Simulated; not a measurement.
System: CsAuBr₃, space group I4/mmm (No. 139), 10 atoms in the primitive cell.

```xyz
10
Lattice="-3.8796 3.8796 5.6540 3.8796 -3.8796 5.6540 3.8796 3.8796 -5.6540" Properties=species:S:1:pos:R:3 pbc="T T T"
Au    0.0000    0.0000    5.6540
Au    0.0000    0.0000    0.0000
Cs    3.8796    0.0000    2.8270
Cs    0.0000    3.8796    2.8270
Br    0.0000    0.0000    3.2544
Br    0.0000    0.0000    8.0535
Br   -2.1571    2.1571    5.6540
Br    2.1571    2.1571    5.6540
Br    2.1571   -2.1571    5.6540
Br    1.7225    1.7225    0.0000
```

Level of theory: PBEsol, built-in PAW, no spin polarisation, no spin-orbit coupling, 5×5×5 k mesh, 420 eV cutoff.

What will the band structure and density of states look like? The path is Γ–X–Y–Σ–Γ–Z–Σ1–N–P–Y1–Z|X–P.

A semiconductor. The gap along this path is 0.87 eV, from the valence-band top between Σ and Γ to the conduction-band bottom between Σ and Γ; the smallest direct gap, between Σ and Γ, is only slightly larger at 0.89 eV. At N the lowest conduction band lies only 0.01 eV higher. At N the top valence band lies only 0.09 eV lower. The top valence band spans 0.7 eV and the lowest conduction band 1.0 eV. The direct gaps are 2.37 eV at P, 2.35 eV at X and 2.21 eV at Γ.

Spin-orbit coupling is left out, which matters for Au and Br. The PAW data sets were made with another functional. LDA, GGA and most meta-GGA functionals understate gaps. In reduced coordinates of the cell that was run, X is (0, 0, 0.5), Y is (−0.235, 0.235, 0.5), Σ is (−0.368, 0.368, 0.368), Z is (0.5, 0.5, −0.5), Σ1 is (0.368, 0.632, −0.368), N is (0, 0.5, 0), P is (0.25, 0.25, 0.25) and Y1 is (0.5, 0.5, −0.235).

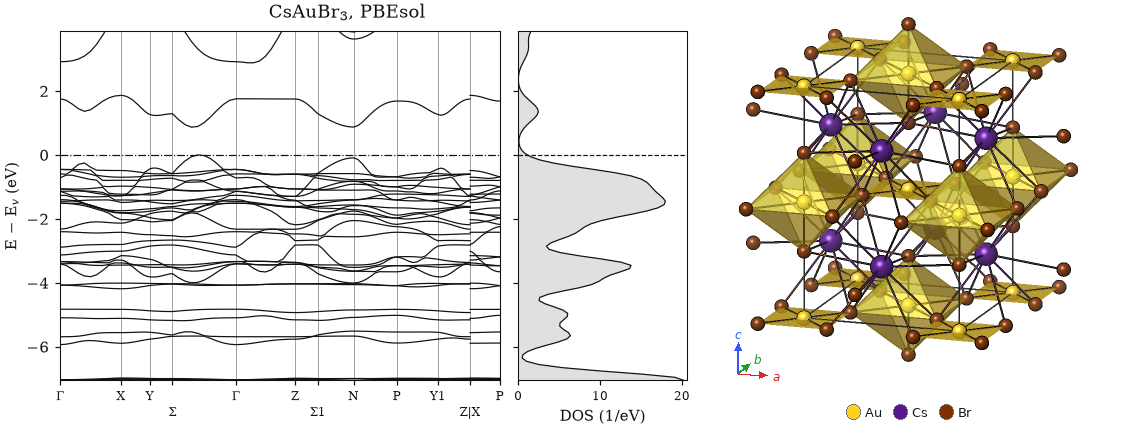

Band structure and density of states, beside the structure. Energies are counted from the top of the valence band. The DOS curve is built from the levels of the k mesh with Gaussians 0.55 eV wide, which also blur the band edges; ripples of that width can come from the mesh.

Time and hardware: the PBEsol band structure behind this (10 atoms in its input) needed 47 s on 4 threads of AMD EPYC 7R43 (Zen 3), with a peak memory of 1.9 GiB. The command was `dft run input.yaml --threads 4 --pin off --max-ram 11264MiB --backend cpu --events-out ev --progress --plain --runs-dir out`. The host was shared, so the time is rough. The program was a development build.
